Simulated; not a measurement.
System: AlNi2.

The calculation's input:

```
crystal:
  lattice:
    - [-1.9874494774, -3.4423634724, 0.0]
    - [1.9874494774, -3.4423634724, 0.0]
    - [0.0, 0.0, 9.8120888595]
  atoms:
    - { symbol: Al, position: [0.6666666667, 0.6666666667, 0.0962894314] }
    - { symbol: Al, position: [0.6666666667, 0.6666666667, 0.5962894314] }
    - { symbol: Al, position: [0.3333333333, 0.3333333333, 0.4037105686] }
    - { symbol: Al, position: [0.3333333333, 0.3333333333, 0.9037105686] }
    - { symbol: Ni, position: [0.6666666667, 0.6666666667, 0.3437686332] }
    - { symbol: Ni, position: [0.6666666667, 0.6666666667, 0.8437686332] }
    - { symbol: Ni, position: [0.3333333333, 0.3333333333, 0.1562313668] }
    - { symbol: Ni, position: [0.3333333333, 0.3333333333, 0.6562313668] }
    - { symbol: Ni, position: [1.0, 1.0, 0.25] }
    - { symbol: Ni, position: [1.0, 1.0, 0.75] }
    - { symbol: Ni, position: [1.0, 1.0, 0.0] }
    - { symbol: Ni, position: [1.0, 1.0, 0.5] }
basis:
  ecutwfc: 420
kpoints:
  mp_grid: { grid: [14, 14, 5] }
hamiltonian:
  xc: pbesol
scf:
  occupations: { method: gaussian, width: 0.15 }
output:
  forces: true
  stress: true
  eigenvalues: true
  write_density: true
  write_potential: true
  elf: true
  volumetric_format: npy
```

Run with:

```sh
dft run input.yaml --threads 2 --pin off --max-ram 5120MiB --backend cpu --events-out ev --progress --plain --runs-dir out
```

Space group P-3m1; a structure from a database of computed crystals, not necessarily the ambient phase; computed without spin polarisation.

Computed with DFT PBEsol, scalar-relativistic, plane waves, PAW.

**Predict the valence pseudo-density and electron localisation function between the atoms.**

Al–Ni (2.43 Å): ρ is about 0.32 e/Å³ halfway; the ELF is about 0.35 at the midpoint.
Al–Ni (2.48 Å): ρ at the midpoint is about 0.3 e/Å³; the ELF is about 0.40 at the midpoint.

**Does the calculation give a band gap?**

It has no gap at the Fermi level at this level of theory.

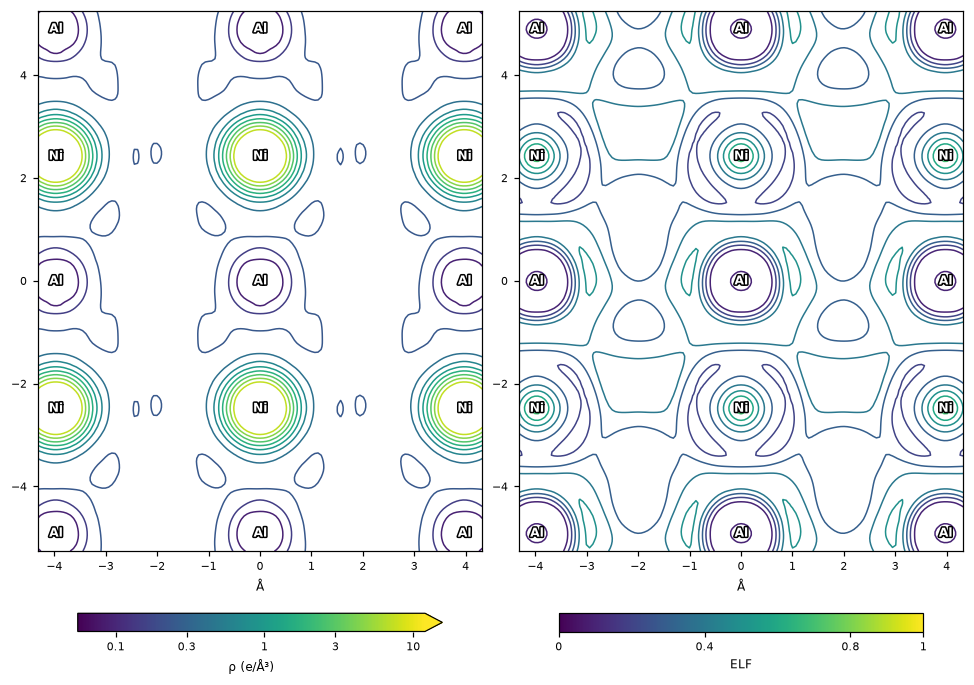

Computed valence pseudo-density and electron localisation function on the (100) plane of the calculation cell, in this order. 

In a PAW calculation such maps are meaningful between the atoms, not at the nuclei.

Time and hardware: a run of the PBEsol single point behind this (12 atoms in its input) took 63 s (wall time) on 2 threads of Arm Neoverse V1, with a peak memory of 1.1 GiB. The host was shared, and the program was a development build.
